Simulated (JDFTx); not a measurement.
**A series of single points on MgSe**

System: MgSe (Fm-3m, 2 atoms in the cell).
Method: Kohn-Sham DFT of a periodic cell, PBE, PseudoDojo-SR-PBE-0.5-standard, no spin polarisation (JDFTx 1.7.0 (patched build)).

The 7 runs differ only in the geometry, by an even scaling of the cell at fixed fractional positions. The structure derives from an entry of the Crystallography Open Database.

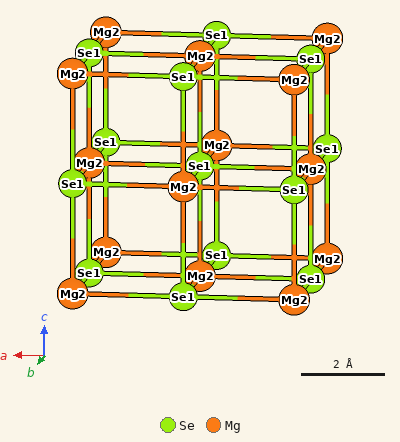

Figure 1. The structure of run 4 (ball-and-stick view of the cell 4 times as large as that of the calculation, set on its symmetry axes, seen at an oblique angle; atoms are numbered from 1 in the order of the input).

## Input of run 4
```
lattice \
    0.0000000000     5.1504485527     5.1504485527 \
    5.1504485527     0.0000000000     5.1504485527 \
    5.1504485527     5.1504485527     0.0000000000
coords-type Lattice
ion Se     0.5000000000     0.5000000000     0.5000000000 1
ion Mg     0.0000000000     0.0000000000     0.0000000000 1

ion-species pseudo/Se.upf
ion-species pseudo/Mg.upf
elec-cutoff 43
elec-ex-corr gga-PBE
kpoint-folding 8 8 8
elec-smearing Fermi 0.0018374661
elec-n-bands 19
electronic-SCF nIterations 100 energyDiffThreshold 1e-08
electronic-minimize nIterations 30 energyDiffThreshold 1e-7
forces-output-coords Cartesian

dump-name run.$VAR
dump End Ecomponents EigStats BandEigs Kpoints Forces Stress ElecDensity Dtot KEdensity
```

Command:
```bash
jdftx -c 1 -i MgSe.in -o MgSe.out
```

Run 3 differs from it as follows:
```diff
-    0.0000000000     5.1504485527     5.1504485527 \
-    5.1504485527     0.0000000000     5.1504485527 \
-    5.1504485527     5.1504485527     0.0000000000
+    0.0000000000     5.1158807423     5.1158807423 \
+    5.1158807423     0.0000000000     5.1158807423 \
+    5.1158807423     5.1158807423     0.0000000000
```

## Results, with one run withheld

| run | volume per atom (Å³) | free energy per atom, from the lowest run given (meV) | pressure (GPa) | gap on the mesh (eV) |
| --- | --- | --- | --- | --- |
| 1 | 19.031 | 37.46 | 6.93 | 1.92 |
| 2 | 19.436 | 22.20 | 5.16 | 1.88 |
| 3 | 19.841 | ? | ? | ? |
| 4 | 20.246 | 4.06 | 2.11 | 1.82 |
| 5 | 20.651 | 0.44 | 0.78 | 1.78 |
| 6 | 21.056 | 0.00 | −0.41 | 1.75 |
| 7 | 21.461 | 2.41 | −1.48 | 1.72 |

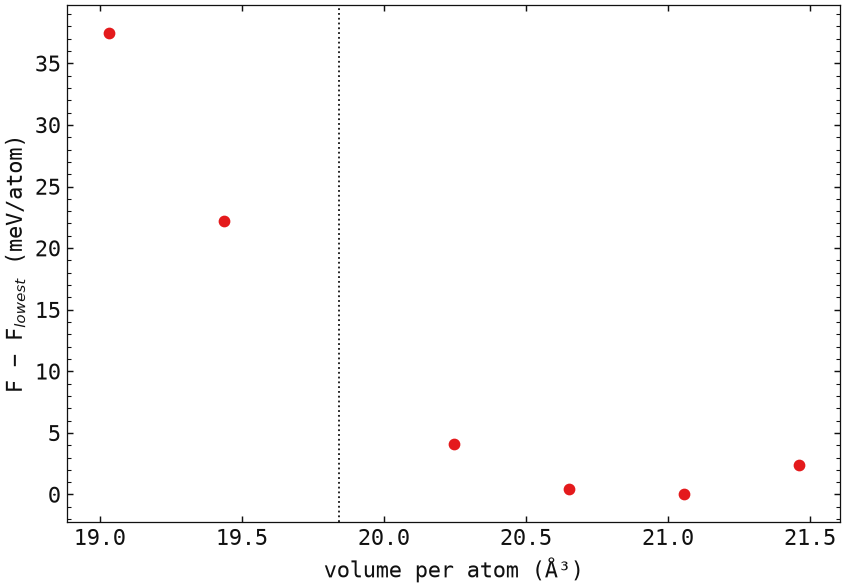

Figure 2. Free energy per atom of the runs given; the dotted line marks run 3.

Fit the runs given and predict run 3.

A cubic polynomial in V^(−2/3) (the Birch–Murnaghan form), fitted to the 6 runs given, misses them by at most 0.01 meV per atom. With x = V^(−2/3) − 0.13445 Å⁻², it reads F = 3.5812 + 2788.7 x + 5.1532e+05 x² + 1.1967e+05 x³ (meV per atom). At run 3 it gives 11.20 meV per atom, and the run itself gives 11.20. The slope of the fit gives a pressure −dF/dV of 3.56 GPa there, and the run prints 3.55 GPa. The fit has its minimum at 20.913 Å³ per atom, where V d²F/dV² gives 60.8 GPa: the bulk modulus at this level, since symmetry fixes the shape and the positions. The gap on the mesh goes, without turning, from 1.92 eV in run 1 to 1.72 eV in run 7; run 3 has 1.85 eV. These are gaps of this functional on this mesh, which can miss the band edges; they aren't the measured gap.

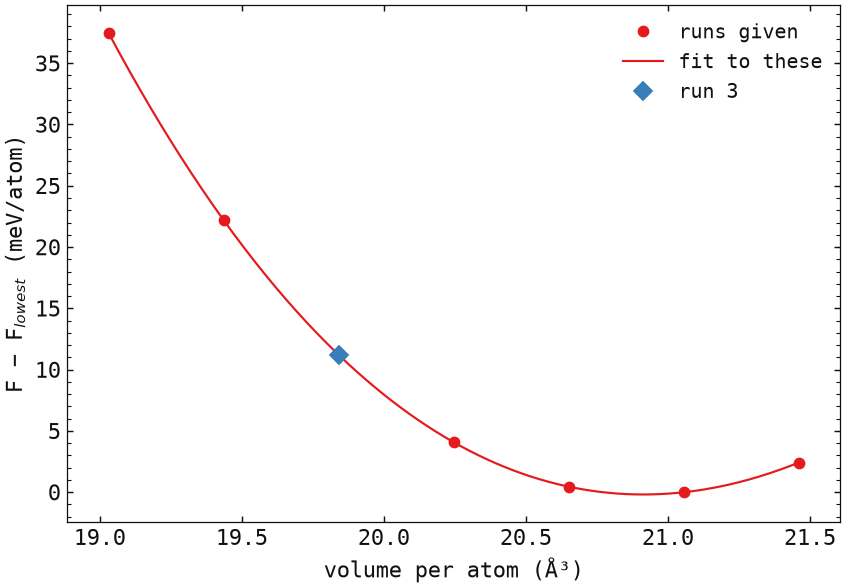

Figure 3. The fit and the withheld run.

## Some lines of the output (run 3)
```
[...]
unit cell volume = 267.788
     Etot =     -170.8540252284112739
        F =     -170.8540252284236658
	HOMO-LUMO gap: +0.067976
	Optical gap  : +0.100532 at state 0 ( [ +0.000000 +0.000000 +0.000000 ] spin 0 )
```

Notes: Points of doubt noted for this run: empty levels loose.

Timing: 7 timed runs behind this (PBE equation of state; inputs of 2 atoms) took 90 to 96 s of wall time each (median 95 s), on one thread of Arm Neoverse V1. The hosts were shared, so the times are rough.
